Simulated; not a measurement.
# AlP: what the fields show

```cif
data_structure
_symmetry_space_group_name_H-M 'P 1'
_symmetry_Int_Tables_number 1
_cell_length_a 5.4829
_cell_length_b 5.4829
_cell_length_c 5.4829
_cell_angle_alpha 90.000
_cell_angle_beta 90.000
_cell_angle_gamma 90.000
_cell_volume 164.82
loop_
_atom_site_label
_atom_site_type_symbol
_atom_site_fract_x
_atom_site_fract_y
_atom_site_fract_z
_atom_site_occupancy
P1 P 0.75000 0.75000 0.25000 1
P2 P 0.25000 0.75000 0.75000 1
P3 P 0.25000 0.25000 0.25000 1
P4 P 0.75000 0.25000 0.75000 1
Al1 Al 0.50000 0.50000 0.00000 1
Al2 Al 0.00000 0.50000 0.50000 1
Al3 Al 0.00000 0.00000 0.00000 1
Al4 Al 0.50000 0.00000 0.50000 1
```

Space group F-43m.

The calculation used an electronic-structure code, Kohn-Sham DFT of a periodic cell, HSE06, built-in PAW.

In a PAW calculation such maps are meaningful between the atoms, not at the nuclei.

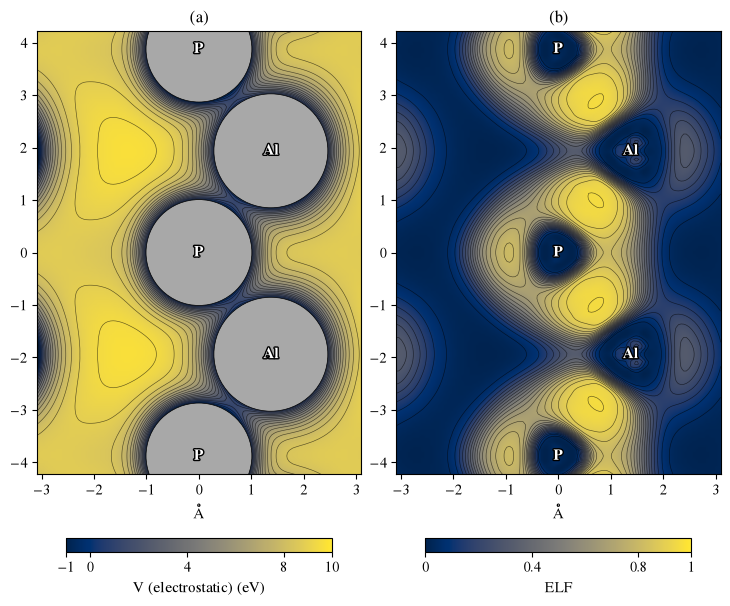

Figure 1. (a) electrostatic potential energy of an electron; (b) electron localisation function on the (101) plane of the conventional cell. Grey discs cover the atomic cores in the potential map.

> Describe what can be read from this map.

- The plane passes through P and Al nuclei.
- Al–P (2.37 Å): the ELF peaks at about 0.95 between the atoms: a shared electron pair.
- Outside the cores the potential energy rises away from the atoms and is highest about 2.4 Å from the nearest atoms; its zero is arbitrary.

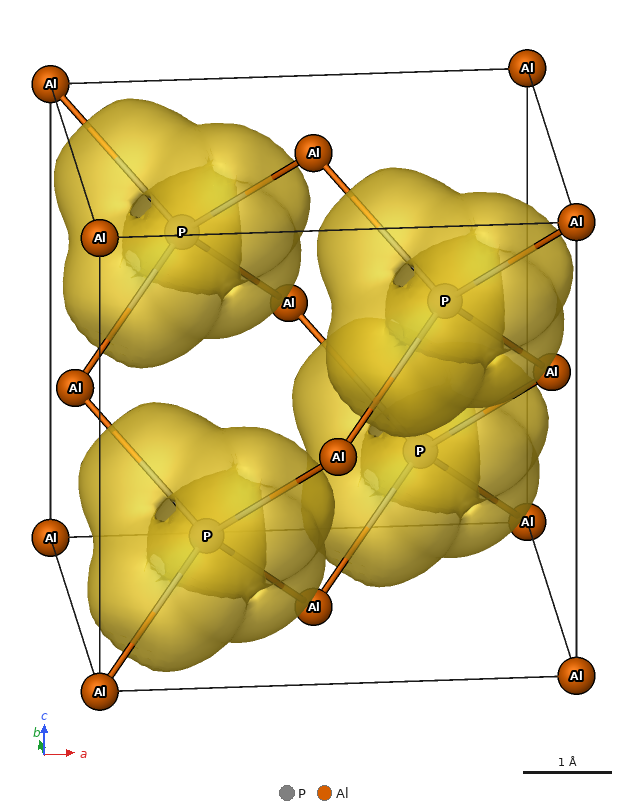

Figure 2. Isosurface of the ELF at 0.7 (yellow), seen at an oblique angle. Core shells and regions of very low density are left out. Sticks mark near contacts.

> Identify the bonds, lone pairs and shells in this picture.

The surface consists of four regions on P in which the atom's valence shell and bonds are merged, counted in one cell of 8 atoms. Regions shared between cells count once.

> Does the calculation make it a metal, or give it a gap?

It is gapped, with a Kohn–Sham gap of 2.3 eV on the k-point mesh, an upper bound to the gap of this method.

Cost: the HSE06 cell relaxation behind this (2 atoms in its input) took 25 s of wall time on one NVIDIA H100 GPU, with 2 threads of AMD EPYC 7R13 (Zen 3). The host was shared with other jobs. The program was a development build.
